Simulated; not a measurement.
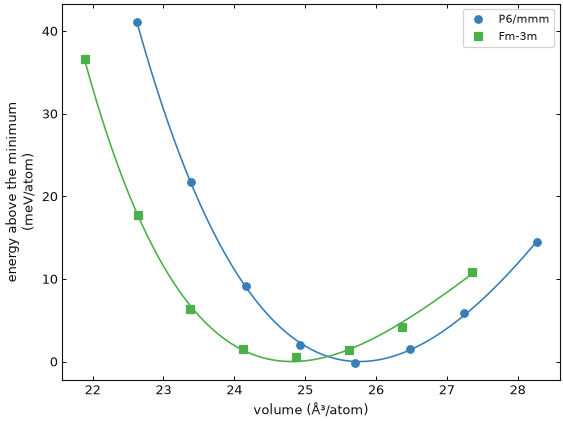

The figure shows the energy above the minimum against volume, with one curve for each structure, for Hg. Each energy curve has its own zero, so the curves don't rank the structures.

How it was computed, with an electronic-structure code: third-order Birch-Murnaghan fit to density functional energies at scaled volumes of the given relaxed cell, shape and atoms relaxed at each volume (as far as symmetry leaves them free); energies count from the fitted minimum; plane waves with PAW datasets, Γ-centred k mesh. Level: PBE with D3(BJ), no spin polarisation.

| setting | value |
| --- | --- |
| wave cutoff | 420 eV |
| occupations | Gaussian |
| smearing width | 0.1 eV |

Settings that differ: P6/mmm: k mesh 9×9×14; Fm-3m: k mesh 16×16×16.

### Order the curves by fitted equilibrium volume, smallest first.

Fm-3m 24.81, P6/mmm 25.77 Å³/atom.

### Order the curves by fitted bulk modulus, smallest first.

Fm-3m 20.5, P6/mmm 24.5 GPa.

Caveats: pressure derivative unusual (Fm-3m).

Time and hardware: 16 of the runs behind this needed 2.1 to 56 s of wall time each (median 16 s), on one thread of Arm Neoverse V1. The hosts were shared, and the program was a development build.
